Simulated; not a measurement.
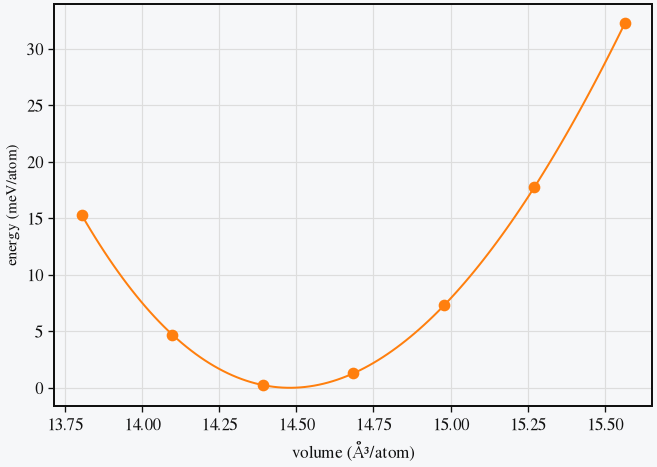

The figure shows the energy against volume for TiSi, space group Amm2 (No. 38).

Structure:
```
CELL_PARAMETERS angstrom
3.79895 0.00000 0.00000
0.00000 1.80670 2.13948
0.00000 -1.80670 2.13948
ATOMIC_POSITIONS crystal
Ti 0.00000 0.04484 0.04484
Si 0.50000 0.55666 0.55666
```

Calculation: plane-wave DFT, no spin polarisation; energies at scaled volumes of the given cell, shape and fractions fixed, counted from the fit's minimum, third-order Birch-Murnaghan fit. Level: r2SCAN.

k mesh 7×10×10; occupations Fermi–Dirac; smearing width 0.05 eV; potentials built-in PAW; wave cutoff 500 eV; density cutoff 2000 eV.

From this curve and the settings, what does the calculation give for the pressure at the same points?

The pressure falls from 7.54 GPa at volume 13.80 Å³/atom to −8.95 GPa at 15.57 Å³/atom, and changes sign near 14.48 Å³/atom.

```json
{"volume (Å³/atom)": "13.80", "pressure (GPa)": "7.54"}
{"volume (Å³/atom)": "14.10", "pressure (GPa)": "4.05"}
{"volume (Å³/atom)": "14.39", "pressure (GPa)": "0.89"}
{"volume (Å³/atom)": "14.68", "pressure (GPa)": "-1.97"}
{"volume (Å³/atom)": "14.98", "pressure (GPa)": "-4.55"}
{"volume (Å³/atom)": "15.27", "pressure (GPa)": "-6.87"}
{"volume (Å³/atom)": "15.57", "pressure (GPa)": "-8.95"}
```

Note: the atomic fractions, and in a volume scan the shape, are frozen while scaling, which makes layered, chain and framework solids too stiff.

Timing: the r2SCAN equation of state behind this (2 atoms in its input) needed 98 s (wall time) on 2 threads of Intel Xeon at 2.5 GHz (Skylake/Cascade Lake). The host was shared, so the time is rough. The program was a development build.
